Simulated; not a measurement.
# Al4Ga12N15 (cell with a defect): what the fields show

Input file:

```
crystal:
  lattice:
    - [5.1897059277, 0.0, 5.5320303085]
    - [5.1974839523, 0.0, -5.53228707]
    - [-5.19359494, 6.3908402211, 0.0001283807]
  atoms:
    - { symbol: Al, position: [0.4689246114, 0.7917631923, 0.25], spin: 0.75 }
    - { symbol: Al, position: [0.7063774043, 0.0422713562, 0.7478525942] }
    - { symbol: Al, position: [0.9611244454, 0.2945134309, 0.25] }
    - { symbol: Al, position: [0.2085248102, 0.544418762, 0.7521474058] }
    - { symbol: Ga, position: [0.542826122, 0.1916891686, 0.25], spin: 0.75 }
    - { symbol: Ga, position: [0.7885183996, 0.4531002332, 0.7458491673] }
    - { symbol: Ga, position: [0.0408558633, 0.7074493481, 0.25] }
    - { symbol: Ga, position: [0.2926692323, 0.957251066, 0.7541508327] }
    - { symbol: Ga, position: [0.6663329052, 0.8335535122, -0.0006864508] }
    - { symbol: Ga, position: [0.917019356, 0.084239963, 0.5006864508] }
    - { symbol: Ga, position: [0.1673302572, 0.3368669372, 0.0001210401] }
    - { symbol: Ga, position: [0.4172092171, 0.5867458971, 0.4998789599] }
    - { symbol: Ga, position: [0.581729116, 0.4121034904, -0.0034075683] }
    - { symbol: Ga, position: [0.8351366842, 0.6655110587, 0.5034075683] }
    - { symbol: Ga, position: [0.0862906162, 0.9288498325, 0.0205597182], spin: 0.75 }
    - { symbol: Ga, position: [0.315730898, 0.1582901143, 0.4794402818], spin: 0.75 }
    - { symbol: "N", position: [0.5945870542, 0.2577555811, 0.7371774458] }
    - { symbol: "N", position: [0.8546149197, 0.5146283766, 0.25] }
    - { symbol: "N", position: [0.1074096084, 0.7705781353, 0.7628225542] }
    - { symbol: "N", position: [0.4720073635, 0.6445982, -0.0012319385] }
    - { symbol: "N", position: [0.723239302, 0.8958301386, 0.5012319385] }
    - { symbol: "N", position: [0.9695337835, 0.1526217621, -0.0016089823] }
    - { symbol: "N", position: [0.2211427657, 0.4042307443, 0.5016089823] }
    - { symbol: "N", position: [0.3948308781, 0.2266406491, 0.0043027322] }
    - { symbol: "N", position: [0.6405281459, 0.4723379169, 0.4956972678] }
    - { symbol: "N", position: [0.8893517886, 0.721015585, -0.0029378835] }
    - { symbol: "N", position: [0.1422896721, 0.9739534685, 0.5029378835] }
    - { symbol: "N", position: [0.7850556264, 0.106244743, 0.25] }
    - { symbol: "N", position: [0.0248038306, 0.3576598822, 0.7489085873] }
    - { symbol: "N", position: [0.2780598151, 0.6156784469, 0.25] }
    - { symbol: "N", position: [0.5258952433, 0.8587512948, 0.7510914127] }
  host:
    lattice:
      - [5.19359494, 0.0, -0.0001283807]
      - [0.0, 3.1954201106, 0.0]
      - [-0.0038890123, 0.0, 5.5321586893]
    atoms:
      - { symbol: Al, position: [0.0005224615, 0.5, 0.6673119597] }
      - { symbol: Ga, position: [0.4991303626, 0.5, 0.3351907152] }
      - { symbol: Ga, position: [0.499192733, 0.0, 0.8312983422] }
      - { symbol: Ga, position: [0.9998066577, 0.0, 0.1662298083] }
      - { symbol: "N", position: [0.1193080174, 0.5, 0.3411965516] }
      - { symbol: "N", position: [0.1169919222, 0.0, 0.825306874] }
      - { symbol: "N", position: [0.620188951, 0.0, 0.1661594758] }
      - { symbol: "N", position: [0.6324589046, 0.5, 0.6673072733] }
basis:
  ecutwfc: 420
  xc_grid: 2
kpoints:
  mp_grid: { grid: [2, 2, 2], shift: [0.5, 0.5, 0.5] }
hamiltonian:
  xc: pbe
scf:
  occupations: { method: gaussian, width: 0.01 }
output:
  forces: true
  stress: false
  eigenvalues: true
  populations: true
  charged_corrections:
    defect_position: [0.35525228, 0.01405573, 0.25]
    epsilon: [[11.0354, 0.0, -0.0101], [0.0, 9.861, 0.0], [-0.0101, 0.0, 9.8862]]
  write_density: true
  write_potential: true
  elf: true
  volumetric_format: npy
magnetization:
  spin_polarized: true
relax:
  adjacent_minimum: "off"
  f_tol: 0.025
  max_steps: 45
```

Launched as:

```sh
dft run input.yaml --threads 4 --pin off --max-ram 10240MiB --backend cpu --events-out ev --progress --plain --runs-dir out
```

Spin-polarised.

Computed with an electronic-structure code, DFT PBE, scalar-relativistic, plane waves, PAW.

Core electrons are frozen (PAW), and the valence fields are smoothed inside the atomic spheres.

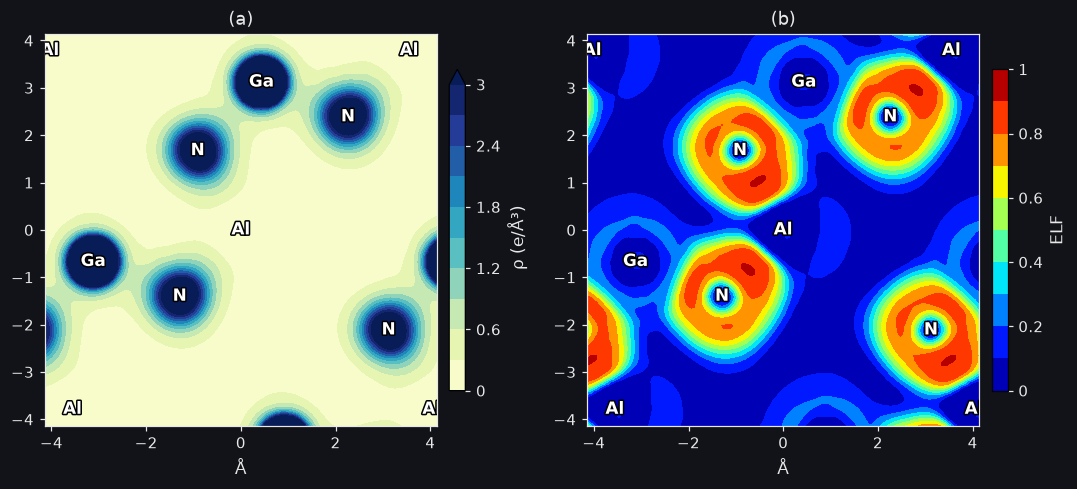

Figure 1. (a) valence pseudo-density; (b) ELF on the (001) plane of the calculation cell.

### What does the map show?

Atoms in the plane: Al, Ga and N. Al–N (1.91 Å): the density is about 0.68 e/Å³ at the midpoint; the ELF peaks at about 0.90 between the atoms (a shared but strongly polarised pair). Ga–N (1.97 Å): the density is about 0.71 e/Å³ at the midpoint; the ELF peaks at about 0.85 in the valence shell of N, 0.7 Å from its nucleus, and is about 0.45 at the midpoint. Ga–N (1.98 Å): the density is about 0.7 e/Å³ at the midpoint; the ELF peaks at about 0.85 in the valence shell of N, 0.7 Å from its nucleus, and is about 0.45 at the midpoint. Between the atoms the lowest density in this plane is 0.02 e/Å³.

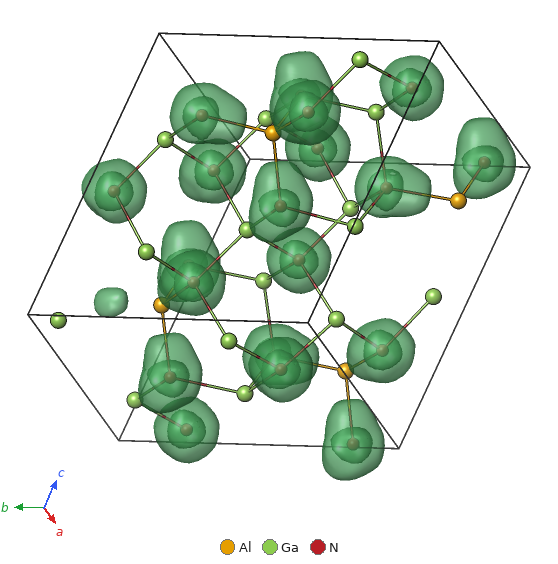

Figure 2. Isosurface of the electron localisation function at 0.75 (green), seen at an oblique angle. Core shells and regions of very low density are left out. Sticks mark near contacts.

### Describe the localisation domains.

The ELF exceeds this value in eleven regions on N in which the atom's valence shell and bonds are merged, four regions wrapped around N (the valence shell of each) and one pocket between the atoms, centred on no nucleus (multi-centre or interstitial), counted in one cell of 31 atoms. Regions shared between cells count once.


Al–N (1.89 Å): the ELF peaks at about 0.90 between the atoms (a shared but strongly polarised pair). Ga–N (1.95 Å): the ELF peaks at about 0.85 in the valence shell of N, 0.7 Å from its nucleus, and is about 0.50 at the midpoint.

### Does the calculation make it a metal, or give it a gap?

It is gapped, with a Kohn–Sham gap of 0.31 eV at the computed k-points (the band edges may lie off the mesh, which would make the gap smaller).

Cost: the PBE relaxation behind this (31 atoms in its input) needed 14 s on 4 threads of AMD EPYC 9R45 (Zen 5), with a peak memory of 1.5 GiB. The machine was shared, so the time is rough. The program was a development build.
